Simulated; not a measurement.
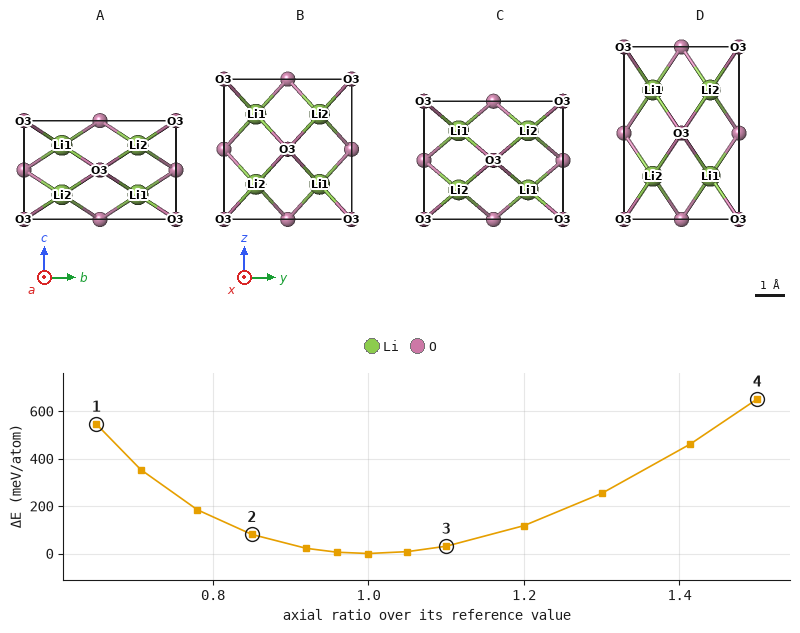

A scan of crystalline Li2O (Fm-3m): the ratio of the cell's length along z to its lengths across, counted as 1 for the reference, is changed at fixed volume (a tetragonal or Bain path), with the atoms kept at their fractional coordinates. x, y and z are the Cartesian axes of the input. The frames are shuffled; the numbered points of the plot belong to them. Style: ball-and-stick. Shown: the conventional cell (4 times the calculation's cell), along the a axis. Lengths and directions refer to the drawn axes.

Level of theory: DFT LDA, scalar-relativistic, plane waves, PAW. Settings: plane-wave cutoff 420 eV; k-point mesh 10 × 10 × 10; occupations gaussian; smearing width 0.05 eV; no spin polarisation. Energies (free energies at the smearing named) are counted from the cell as listed in its source, which wasn't relaxed.

Q: Which frame belongs to which numbered point?

A: Point 1 is frame A (the relative ratio 0.65, 545 meV/atom); 2 is frame C (the relative ratio 0.85, 80 meV/atom); 3 is frame B (the relative ratio 1.10, 31 meV/atom); 4 is frame D (the relative ratio 1.50, 651 meV/atom). Of the computed points the lowest is at the relative ratio 1.00, 0 meV/atom. At the ends of the scan the energy is 545 meV/atom (0.65) and 651 meV/atom (1.50). The unrelaxed reference is under a pressure of −6.6 GPa. The distortion takes the space group from Fm-3m to I4/mmm. At the relative ratio 1.50 the cell of the drawing goes a 4.619 → 4.035 Å, b 4.619 → 4.035 Å, c 4.619 → 6.053 Å.

Cost: 13 of the runs behind this (LDA single point; inputs of 3 atoms) needed 0.95 to 2.2 s of wall time each (median 1.7 s), on one thread (processor not recorded). The program was a development build.
